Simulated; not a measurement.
# Calculations on SrTl

**1. Vibrations**

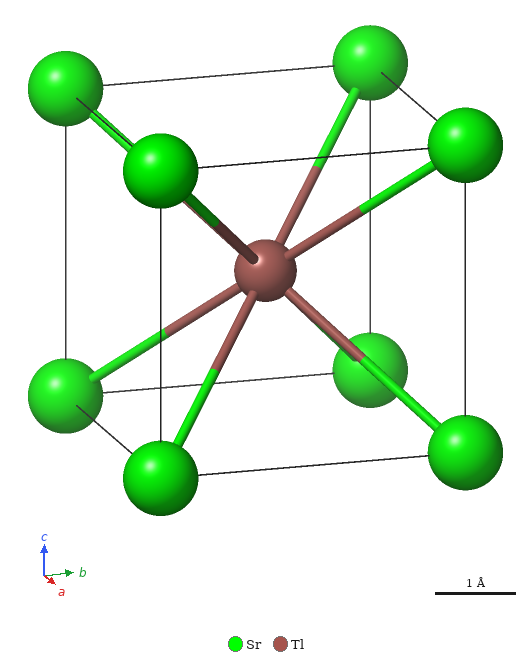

Normal modes of solid SrTl at 0.98 times its rest volume, at the zone centre. The picture is a ball-and-stick view of the cell of the calculation, seen slightly off an axis.

These are results of DFT PBEsol, scalar-relativistic, plane waves, PAW, not measurements. Set-up: plane-wave cutoff 420 eV; k-point mesh 10 × 10 × 10; occupations fermi dirac; smearing width 0.15 eV; no spin polarisation.

The frequencies depend somewhat on the k-mesh and the smearing.

Give the spectrum at this point.

Answer. The calculation's cell holds 2 atoms, so there are 3 optical modes, in 1 level. The optical modes span T₁u. No level is unstable.

```csv
level,symmetry,frequency (cm⁻¹),activity
1,T₁u,94,infrared-active
```

In this calculation the crystal has no gap, so free carriers would screen its infrared response.

The displacement patterns (one member of each degenerate set):

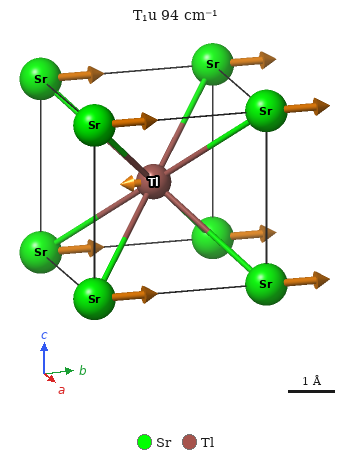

**2. Vibrations**

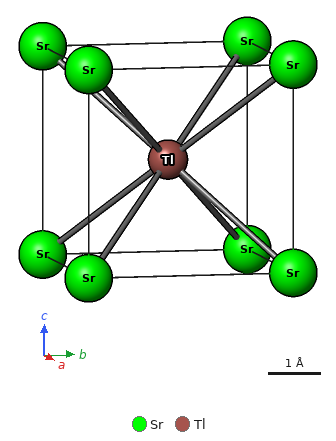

Lattice vibrations of crystalline SrTl at 1.02 times its rest volume, space group Pm-3m (No. 221), at the zone centre. The picture is a ball-and-stick view of the cell of the calculation, seen slightly off an axis.

Computed with DFT PBEsol, scalar-relativistic, plane waves, PAW.

Input file:
```yaml
crystal:
  lattice:
    - [4.0503572034, 0.0, 0.0]
    - [0.0, 4.0503572034, 0.0]
    - [0.0, 0.0, 4.0503572034]
  atoms:
    - { symbol: Sr, position: [0.0, 0.0, 0.0] }
    - { symbol: Tl, position: [0.5, 0.5, 0.5] }
basis:
  ecutwfc: 420
kpoints:
  mp_grid: { grid: [10, 10, 10] }
hamiltonian:
  xc: pbesol
scf:
  occupations: { method: fermi_dirac, width: 0.15 }
output:
  eigenvalues: true
phonons:
  method: dfpt
  eigenvectors: true
```

Launched with:
```bash
dft run input.yaml --threads 1 --pin off --max-ram 3072MiB --backend cpu --events-out ev --progress --plain --runs-dir out
```

The frequencies depend somewhat on the k-mesh and the smearing.

Q: List the optical modes.

A: The calculation's cell holds 2 atoms, so there are 3 optical modes, in 1 level. The optical modes span T₁u. No level is unstable.

| level | symmetry | frequency (cm⁻¹) | activity |
| --- | --- | --- | --- |
| 1 | T₁u | 88 | infrared-active |

In this calculation the crystal has no gap, so free carriers would screen its infrared response.

The displacement patterns (one member of each degenerate set):

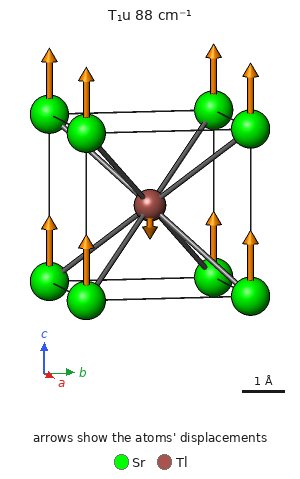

**3. One mode**

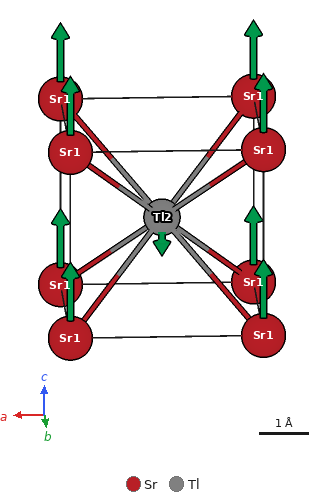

One vibrational mode of solid SrTl at the zone centre. The green arrows are the displacements of the atoms (eigenvector over the root of the mass), of arbitrary overall length and sign. Style: ball-and-stick. Shown: the cell of the calculation, from a free direction.

These are results of DFT PBEsol, scalar-relativistic, plane waves, PAW, not measurements.

Input
```yaml
crystal:
  lattice:
    - [4.0237093451, 0.0, 0.0]
    - [0.0, 4.0237093451, 0.0]
    - [0.0, 0.0, 4.0237093451]
  atoms:
    - { symbol: Sr, position: [0.0, 0.0, 0.0] }
    - { symbol: Tl, position: [0.5, 0.5, 0.5] }
basis:
  ecutwfc: 420
kpoints:
  mp_grid: { grid: [10, 10, 10] }
hamiltonian:
  xc: pbesol
scf:
  occupations: { method: fermi_dirac, width: 0.15 }
output:
  eigenvalues: true
phonons:
  method: dfpt
  eigenvectors: true
```

Command:
```bash
dft run input.yaml --threads 1 --pin off --max-ram 3072MiB --backend cpu --events-out ev --progress --plain --runs-dir out
```

The frequencies depend somewhat on the k-mesh and the smearing.

### Give the symmetry, activity and frequency of this mode.

This is the T₁u mode (triply degenerate; one member of the set is drawn) at 91 cm⁻¹, the only optical level, infrared-active by symmetry. The Sr sublattice moves against the Tl sublattice, along c; the kinetic energy is shared as Sr 70 %, Tl 30 %. In this calculation the crystal has no gap, so free carriers would screen its infrared response.

**4. Softest mode**

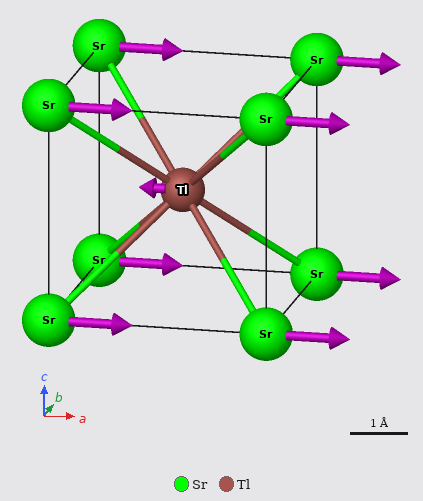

The lowest optical mode of crystalline SrTl relaxed at 2 GPa, space group Pm-3m (No. 221), at the zone centre. Displacements are drawn as purple arrows; their common scale and sign are arbitrary. A ball-and-stick model of the cell of the calculation, seen slightly off an axis.

Level of theory: DFT PBEsol, scalar-relativistic, plane waves, PAW. Settings: plane-wave cutoff 420 eV; k-point mesh 10 × 10 × 10; occupations fermi dirac; smearing width 0.15 eV; target pressure 2 GPa; no spin polarisation.

The frequencies depend somewhat on the k-mesh and the smearing.

> Is the structure stable against all modes at this point?

Yes: this softest mode has a real frequency, and so have all others here. That speaks for this wave vector alone: the rest of the zone isn't judged here. This is the T₁u mode (triply degenerate; one member of the set is drawn) at 12.5 meV, the only optical level, infrared-active by symmetry. The Sr sublattice moves against the Tl sublattice, along a; the kinetic energy is shared as Sr 70 %, Tl 30 %. In this calculation the crystal has no gap, so free carriers would screen its infrared response.

Time and hardware: 4 timed runs behind this (PBEsol phonon) needed 35 to 37 s of wall time each, on one thread of Arm Neoverse V1. The hosts were shared with other jobs. The program was a development build.
